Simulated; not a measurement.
# AlN: single-point calculation

AlN (F-43m, 32 atoms in the cell), computed with DFT PBE, scalar-relativistic, plane waves, PAW, no spin polarisation.

The structure derives from a Materials Project entry. It belongs to a series of runs on one base structure; here: the perfect crystal in a cell of 32 atoms.

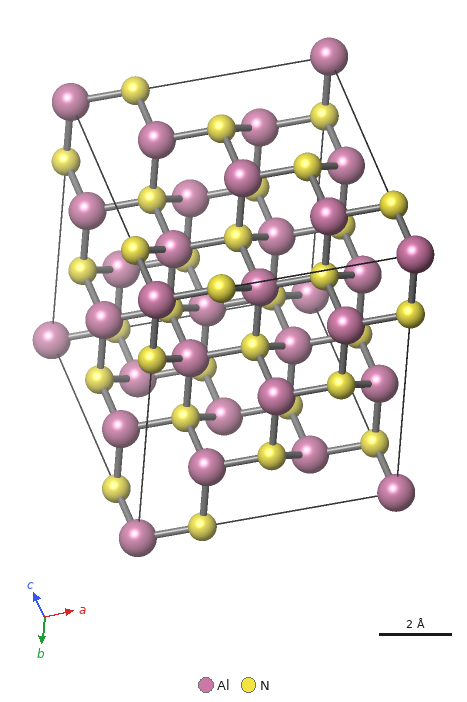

*The structure as given in the input (ball-and-stick view of the cell of the calculation, seen at an oblique angle). An atom can appear more than once, as a periodic image.*

Near neighbours in the periodic cell (some may lie outside the picture): Al has 4 N at 1.91 Å; N has 4 Al at 1.91 Å.

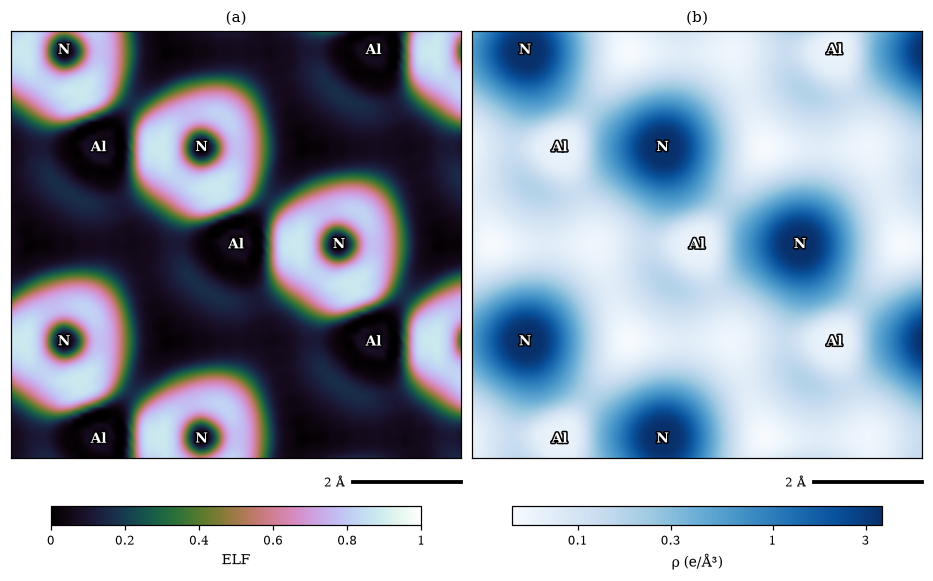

*(a) ELF; (b) valence charge density (pseudo) on the (010) plane of the calculation cell.*

Atoms in the plane: Al and N. Al–N (1.91 Å): the density is about 0.67 e/Å³ at the midpoint; the ELF is about 0.85 at the midpoint. Away from the nuclei the density in this plane falls to 0.05 e/Å³ at its lowest. The fields are those of the smooth PAW valence density.

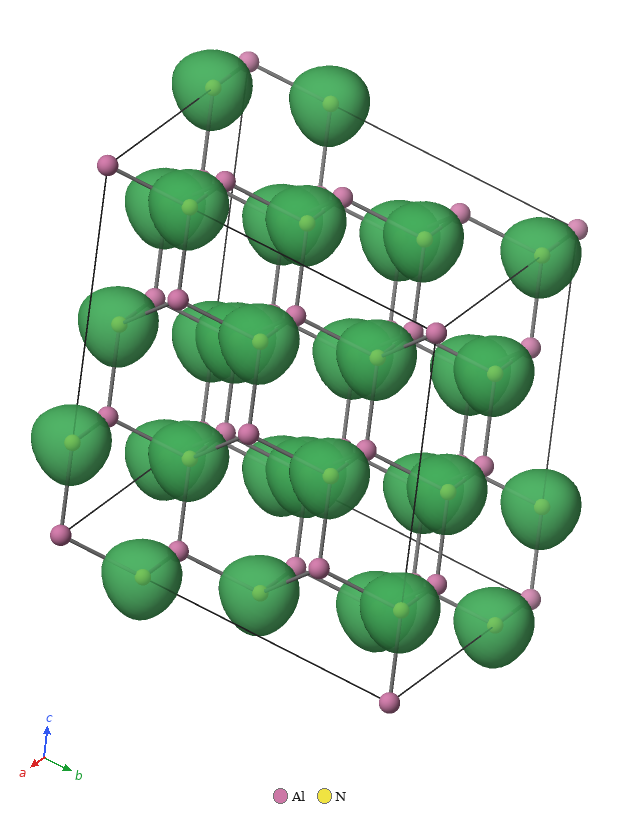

*Isosurface of the valence pseudo-density at 0.8 e/Å³ (green), seen slightly off an axis. Sticks mark near contacts. The outline is the calculation cell.*

At this value the density breaks into separate islands; it holds about 50 % of the electrons treated as valence. It is pinched off along the Al–N (1.91 Å) contacts. On the grid the lowest density along these lines, outside the cores, is 0.55 e/Å³ (Al–N, 1.91 Å).

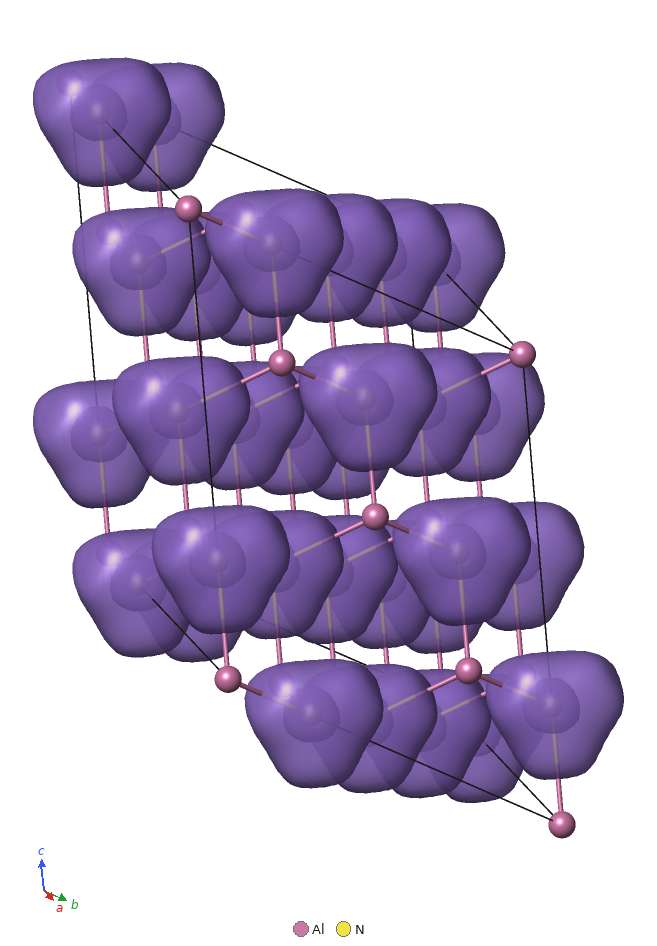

*Isosurface of the electron localisation function at 0.7 (purple), seen slightly off an axis. Only the valence region is drawn (cores and ρ < 0.01 e/Å³ removed). Sticks mark near contacts. The outline is the calculation cell.*

Values along some short contacts: Al–N (1.91 Å): the ELF is about 0.85 at the midpoint.

These pictures come from the run below.

Input file
```yaml
crystal:
  lattice:
    - [4.4031742003, -4.4031742003, 4.4031742003]
    - [-4.4031742003, 4.4031742003, 4.4031742003]
    - [-4.4031742003, -4.4031742003, -4.4031742003]
  atoms:
    - { symbol: Al, position: [0.25, 0.75, 0.0] }
    - { symbol: Al, position: [0.5, 0.75, 0.75] }
    - { symbol: Al, position: [0.75, 0.75, 0.5] }
    - { symbol: Al, position: [0.0, 0.0, 1.0] }
    - { symbol: Al, position: [0.25, 0.0, 0.75] }
    - { symbol: Al, position: [0.0, 0.75, 0.25] }
    - { symbol: Al, position: [0.75, 0.25, 0.0] }
    - { symbol: Al, position: [0.5, 0.0, 0.5] }
    - { symbol: Al, position: [0.75, 0.0, 0.25] }
    - { symbol: Al, position: [0.0, 0.25, 0.75] }
    - { symbol: Al, position: [0.5, 0.5, 0.0] }
    - { symbol: Al, position: [0.25, 0.25, 0.5] }
    - { symbol: Al, position: [0.75, 0.5, 0.75] }
    - { symbol: Al, position: [0.5, 0.25, 0.25] }
    - { symbol: Al, position: [0.0, 0.5, 0.5] }
    - { symbol: Al, position: [0.25, 0.5, 0.25] }
    - { symbol: "N", position: [0.25, 0.0, 0.0] }
    - { symbol: "N", position: [0.5, 0.0, 0.75] }
    - { symbol: "N", position: [0.75, 0.0, 0.5] }
    - { symbol: "N", position: [0.0, 0.25, 0.0] }
    - { symbol: "N", position: [0.25, 0.25, 0.75] }
    - { symbol: "N", position: [0.0, 0.0, 0.25] }
    - { symbol: "N", position: [0.75, 0.5, 0.0] }
    - { symbol: "N", position: [0.5, 0.25, 0.5] }
    - { symbol: "N", position: [0.75, 0.25, 0.25] }
    - { symbol: "N", position: [0.0, 0.5, 0.75] }
    - { symbol: "N", position: [0.5, 0.75, 0.0] }
    - { symbol: "N", position: [0.25, 0.5, 0.5] }
    - { symbol: "N", position: [0.75, 0.75, 0.75] }
    - { symbol: "N", position: [0.5, 0.5, 0.25] }
    - { symbol: "N", position: [0.0, 0.75, 0.5] }
    - { symbol: "N", position: [0.25, 0.75, 0.25] }
basis:
  ecutwfc: 420
  xc_grid: 2
kpoints:
  mp_grid: { grid: [2, 2, 2], shift: [0.5, 0.5, 0.5] }
hamiltonian:
  xc: pbe
scf:
  occupations: { method: gaussian, width: 0.01 }
output:
  forces: true
  stress: true
  eigenvalues: true
  write_density: true
  write_potential: true
  elf: true
  volumetric_format: npy
```

Run as:
```bash
dft run input.yaml --threads 4 --pin off --max-ram 10240MiB --backend cpu --events-out ev --progress --plain --runs-dir out
```

Log
```
Engine: dft, x86_64-unknown-linux-gnu
Pseudopotentials: kind: paw
Pseudopotential: Al, paw, valence charge 3, recommended cutoff 420 eV (normal), Al.paw
Pseudopotential: N, paw, valence charge 5, recommended cutoff 420 eV (normal), N.paw
Functional definition: PBE
  parameter kappa = 0.804
  parameter beta = 0.06672455060314922
  exchange = pbe_x(kappa = kappa, mu = beta*pi^2/3)
  correlation = pbe_c(beta = beta)
Crystal: 32 atoms, lattice volume = 341.474 Å³
Basis set: ecut = 420 eV, 6699 PW (Γ), exchange–correlation on 108×108×108 points (8 copies of the dense FFT grid, shifted against one another)
Bands: 96, of which v1, the nominal top of the filled ones, is band 64 counted from 1 (63 counted from 0)
Symmetry: 384 space group operations
Space group: F-43m (ITA 216), of the structure as read, at distance tolerance 7.0e-5 Å
k-points: 2 of 8 (time reversal used)
Non-local potential: Al, projectors of the file, l = 0: 2, l = 1: 2, l = 2: 1
Non-local potential: N, projectors of the file, l = 0: 2, l = 1: 2, l = 2: 1
PAW form: soft (Blöchl's): semilocal exchange-correlation on the pseudo side does not see the compensation charge
PAW one-centre angular grid: Al, 110 points (default); XC on 64 Gauss nodes
PAW one-centre angular grid: N, 110 points (default); XC on 64 Gauss nodes
Initial density: superposition of atomic densities (neutral atoms: chi_scale 0, normalization atom), corrected by the library's trained network
Initial wavefunctions: pseudopotential atomic-orbital guess
Functional: x = pbe(κ = 0.804, μ = 0.2195149727645171), c = pbe(β = 0.06672455060314922)
SCF iter   1: F=—  HF=-14787.389228 eV  |F-HF|=—  |Δ(HF+E_count)|=         —  Δρ=6.88e-4  dr2=5.24e-4  ethr=1.77e-3  ⟨swp⟩=6.5  Hψ=866  notcnv=0  defer=12
preconditioner: auto → Resta (q_TF=auto, 2.317 Å⁻¹)  ε∞=4.1  [insulator: Δε(μ)=4.431 eV  Ē_g=13.010 eV  σ=0.010 eV  W_gap=1.00  n_scr=78 (ndim 8)  ℏωp=22.7 eV  f_vac=0.000  D(μ)=0.00/eV (n_scr^D=0)  ε∞_Penn≈4.1]
SCF iter   2: F=—  HF=-14787.389892 eV  |F-HF|=—  |Δ(HF+E_count)|=   6.65e-4  Δρ=3.73e-4  dr2=2.03e-4  ethr=4.09e-7  ⟨swp⟩=2.5  Hψ=370  notcnv=0  defer=38
SCF iter   3: F=—  HF=-14787.390531 eV  |F-HF|=—  |Δ(HF+E_count)|=   6.39e-4  Δρ=8.78e-5  dr2=1.63e-5  ethr=1.58e-7  ⟨swp⟩=2.0  Hψ=291  notcnv=0  defer=38
SCF iter   4: F=—  HF=-14787.390432 eV  |F-HF|=—  |Δ(HF+E_count)|=   9.94e-5  Δρ=2.05e-5  dr2=1.11e-6  ethr=1.27e-8  ⟨swp⟩=2.0  Hψ=259  notcnv=0  defer=38
SCF iter   5: F=—  HF=-14787.390433 eV  |F-HF|=—  |Δ(HF+E_count)|=   8.64e-7  Δρ=7.73e-6  dr2=1.88e-7  ethr=8.70e-10  ⟨swp⟩=2.0  Hψ=259  notcnv=0  defer=38
SCF iter   6: F=-14787.390433 eV  HF=-14787.390433 eV  |F-HF|=2.72e-9  |Δ(HF+E_count)|=   2.57e-9  Δρ=2.53e-6  dr2=9.70e-9  ethr=7.81e-11  ⟨swp⟩=15.5  Hψ=1210  notcnv=0
SCF 1 converged in 6 iterations: F = -14787.390433 eV  dr2 = 9.70e-9
  greatest PAW one-centre occupation: 0.787 electrons in one spin orbital (limit 2), on the N atom at site 31 (counted from 0), in its partial waves of l = 0
SCF converged after 6 iterations
Free energy (F): -14787.390433 eV
Harris-Foulkes:  -14787.390433 eV  (|F-HF|=2.72e-9)
Internal energy: -14787.390433 eV  (E = F + TS)
E sigma→0 (E₀):  -14787.390433 eV
Fermi energy:    8.683072 eV
--- Per-component energies (eV) ---
  E_band       = 219.730650
  E_kinetic    = 2535.114077
  E_local      = -3599.887121  (includes V_loc(G=0)·N_el)
  E_nonlocal   = 884.868394
  E_hartree    = 1245.475896
  E_xc         = -1624.706792
  E_vxc        = -1721.285293  (∫ρ·V_xc dr)
  E_paw        = -9520.523517  (= ΣΔE_a)
  E_vpaw       = -370.034875  (= ΣTr[D̂ρ^β])
  E_aug_tail   = 0.001550  (compensation charges beyond the density's cutoff)
  E_ewald      = -4707.732920
  E_smearing   = -0.000000  (= −TS)
  E_closure    = 0.000000  (closes the sum)
  Σ components = -14787.390433   (vs F -14787.390433, Δ=0.00e0)
--- Forces (eV/Å), atoms counted from 1 ---
  atom   1  Al     0.00000000    -0.00000000    -0.00000000
  atom   2  Al     0.00000000    -0.00000000    -0.00000000
  atom   3  Al     0.00000000    -0.00000000    -0.00000000
  atom   4  Al     0.00000000    -0.00000000    -0.00000000
  atom   5  Al     0.00000000    -0.00000000    -0.00000000
  atom   6  Al     0.00000000    -0.00000000    -0.00000000
  atom   7  Al     0.00000000     0.00000000    -0.00000000
  atom   8  Al     0.00000000    -0.00000000    -0.00000000
  atom   9  Al     0.00000000     0.00000000    -0.00000000
  atom  10  Al     0.00000000     0.00000000     0.00000000
  atom  11  Al     0.00000000     0.00000000    -0.00000000
  atom  12  Al     0.00000000     0.00000000    -0.00000000
  atom  13  Al     0.00000000     0.00000000    -0.00000000
  atom  14  Al     0.00000000    -0.00000000    -0.00000000
  atom  15  Al     0.00000000    -0.00000000    -0.00000000
  atom  16  Al     0.00000000    -0.00000000    -0.00000000
  atom  17  N     -0.00000000    -0.00000000    -0.00000000
  atom  18  N     -0.00000000     0.00000000     0.00000000
  atom  19  N     -0.00000000     0.00000000    -0.00000000
  atom  20  N     -0.00000000    -0.00000000    -0.00000000
  atom  21  N     -0.00000000     0.00000000     0.00000000
  atom  22  N     -0.00000000     0.00000000    -0.00000000
  atom  23  N     -0.00000000    -0.00000000     0.00000000
  atom  24  N     -0.00000000     0.00000000    -0.00000000
  atom  25  N     -0.00000000     0.00000000    -0.00000000
  atom  26  N     -0.00000000     0.00000000     0.00000000
  atom  27  N     -0.00000000     0.00000000     0.00000000
  atom  28  N     -0.00000000     0.00000000     0.00000000
  atom  29  N     -0.00000000    -0.00000000     0.00000000
  atom  30  N     -0.00000000     0.00000000    -0.00000000
  atom  31  N     -0.00000000     0.00000000     0.00000000
  atom  32  N     -0.00000000     0.00000000     0.00000000
  max |Σ_I F_I| component: 1.25e-26 eV/Å
--- Stress (GPa, compression-positive) ---
        0.016833      -0.000000      -0.000000
        0.000000       0.016833       0.000000
       -0.000000       0.000000       0.016833
  P = ⅓ Tr σ = 0.0168 GPa (0.168 kbar)
--- Band table (eV) ---
  k-point 0: bands = ["-7.2860", "-7.2860", "-7.2860", "-7.2860", "-5.8763", "-5.8763", "-5.8763", "-5.8763", "-5.8763", "-5.8763", "-5.8763", "-5.8763", "-5.8763", "-5.8763", "-5.8763", "-5.8763", "2.0297", "2.0297", "2.0297", "2.0297", "2.0297", "2.0297", "2.0297", "2.0297", "2.0297", "2.0297", "2.0297", "2.0297", "3.5012", "3.5012", "3.5012", "3.5012", "4.4321", "4.4321", "4.4321", "4.4321", "4.4321", "4.4321", "4.4321", "4.4321", "4.4321", "4.4321", "4.4321", "4.4321", "5.5483", "5.5483", "5.5483", "5.5483", "5.5483", "5.5483", "5.5483", "5.5483", "5.5483", "5.5483", "5.5483", "5.5483", "6.4683", "6.4683", "6.4683", "6.4683", "6.4683", "6.4683", "6.4683", "6.4683", "12.5456", "12.5456", "12.5456", "12.5456", "12.5456", "12.5456", "12.5456", "12.5456", "12.5456", "12.5456", "12.5456", "12.5456", "12.9697", "12.9697", "12.9697", "12.9697", "16.5105", "16.5105", "16.5105", "16.5105", "16.5105", "16.5105", "16.5105", "16.5105", "16.5105", "16.5105", "16.5105", "16.5105", "17.4855", "17.4855", "17.4855", "17.4855"]
  k-point 1: bands = ["-7.8162", "-6.8022", "-6.8022", "-6.8022", "-6.8022", "-6.1998", "-6.1998", "-6.1998", "-6.1998", "-6.0282", "-5.7014", "-5.7014", "-5.7014", "-5.7014", "-5.4984", "-5.4984", "1.5350", "1.5350", "1.5350", "1.5350", "2.2294", "2.2294", "2.4410", "2.4410", "2.4410", "2.4410", "2.4772", "3.1991", "3.1991", "3.1991", "3.1991", "3.4978", "3.4978", "3.4978", "3.4978", "4.3686", "4.3686", "4.4820", "4.4820", "5.1937", "5.1937", "5.2716", "5.2716", "5.2716", "5.2716", "5.2770", "5.2770", "5.2770", "5.2770", "5.4176", "5.4176", "5.4176", "5.4176", "5.5844", "6.1268", "6.1268", "6.1268", "6.1268", "6.2251", "6.2251", "6.2251", "6.2251", "6.4153", "6.4153", "10.8978", "11.2523", "11.2523", "11.9125", "13.1883", "13.1883", "13.1883", "13.1883", "13.3923", "13.3923", "13.3923", "13.3923", "14.4797", "14.4797", "14.4797", "14.4797", "15.3827", "15.3827", "15.3827", "15.3827", "15.6236", "16.2144", "16.2144", "16.7069", "16.7069", "16.7069", "16.7069", "17.0129", "17.0129", "17.0129", "17.0129", "17.4065"]
```

Summary

| quantity | value |
| --- | --- |
| outcome | converged |
| space group (tolerance 0.01 Å) | F-43m (216) |
| electrons treated | 128 |
| free energy | −14787.3904 eV |
| Fermi energy | 8.683 eV |
| gap on the k-point mesh | 4.43 eV |
| pressure | 0.02 GPa |
| largest force (length of the vector) | under 0.001 eV/Å |
| hardware | 4 threads of Intel Xeon @ 2.50GHz (Skylake/Cascade Lake), 32 GiB of memory available, shared host |
| wall time | 3 s (CPU time 10 s) |
| peak memory | 0.7 GiB |
